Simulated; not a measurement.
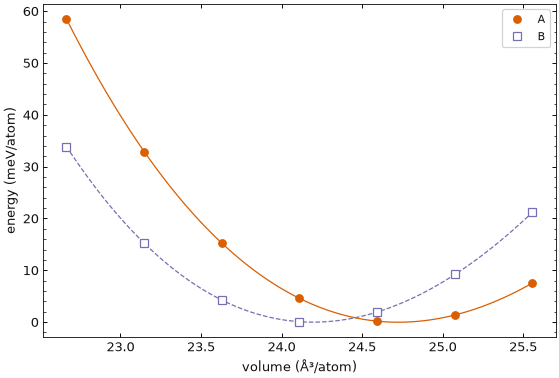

The figure compares two calculations of the energy against volume, each curve from its own zero. The first is for Te₂Pd, space group P-3m1 (No. 164).

The cell holds 3 atoms.

Calculation: all-electron LAPW DFT, no spin polarisation; energies at scaled volumes of the given cell, shape and fractions fixed, counted from the fit's minimum, third-order Birch-Murnaghan fit. Level: LDA.

k mesh 8×8×5; occupations Fermi–Dirac; smearing width 0.05 eV; potentials all electron LAPW, scalar relativistic; program settings basis error eV/atom 0.002.

In the second, the level changes from LDA to PBEsol.

Which of A and B is the second calculation, and what did the change do?

Answer. A. The equilibrium volume rises from 24.20 to 24.73 Å³/atom (+2.2 %) and the bulk modulus falls from 98.6 to 92.1 GPa (−6.6 %).

For both, limits of the calculation: the atomic fractions, and in a volume scan the shape, are frozen while scaling, which makes layered, chain and framework solids too stiff.

V0 and the bulk modulus come from third-order Birch–Murnaghan fits.

Wall time of the runs with 3 atoms in the input: LDA equation of state, 2 min on 2 threads of Arm Neoverse V1; PBEsol equation of state, 2.2 min on 2 threads of Arm Neoverse V2. The times give a sense of scale, and aren't a controlled comparison. The hosts were shared, and the program was a development build.
